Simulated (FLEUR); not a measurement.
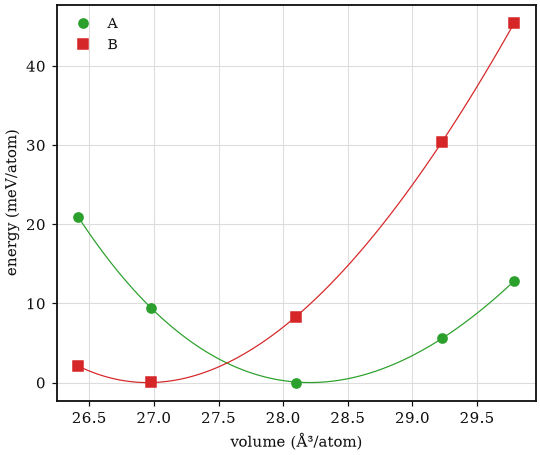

The figure compares two calculations of the energy against volume, each curve from its own zero. The first is for CdSe, space group P6_3mc (No. 186).

The cell holds 4 atoms.

Calculation (FLEUR MaX-R8.1 (patched build s14)): all-electron LAPW DFT, no spin polarisation; energies at scaled volumes of the given cell, shape and fractions fixed, counted from the fit's minimum, third-order Birch-Murnaghan fit. Level: WC.

- k mesh: 7×7×4
- occupations: Fermi–Dirac
- smearing width: 0.05 eV
- potentials: all electron
- program settings: basis FLAPW, kmax 4.07 1/bohr

In the second, the level changes from WC to BH.

Question: Which of A and B is the second calculation, and what did the change do?

Answer: B. The equilibrium volume falls from 28.21 to 26.95 Å³/atom (−4.5 %) and the bulk modulus rises from 51.7 to 59.6 GPa (+15 %).

For both, limits of the calculation: the atomic fractions, and in a volume scan the shape, are frozen while scaling, which makes layered, chain and framework solids too stiff.

V0 and the bulk modulus come from third-order Birch–Murnaghan fits.
